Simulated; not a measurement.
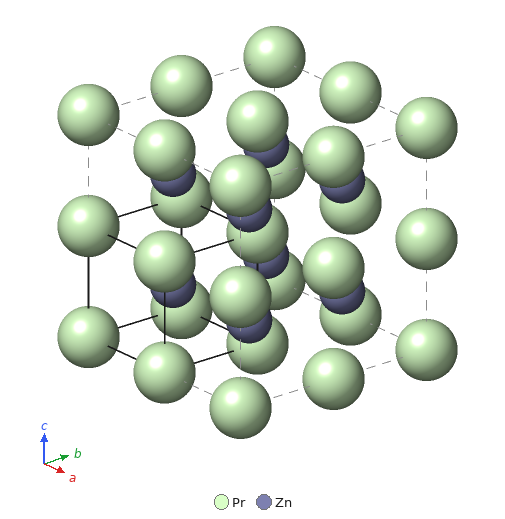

Shown here is a spheres-only view of the crystal, taken from a general direction. The conventional unit cell (solid box) is repeated to 2×2×2 cells.

Description:

Its composition is PrZn. The space group is Pm-3m (No. 221); the lattice is primitive cubic. Its structure type: caesium chloride (CsCl, B2) type. Cell content 1 Pr, 1 Zn; Z = 1. Each Pr has eight Zn in a cubic arrangement. Zn is coordinated by eight Pr in a cubic arrangement.

The picture shows a structure as deposited in the Crystallography Open Database, scaled to 101.0 % of the listed volume; the geometry isn't optimised. It went into a calculation with the program.

Timing: the run behind this (4 atoms in its input) took 2.4 min on one thread (processor not recorded). The program was a development build.
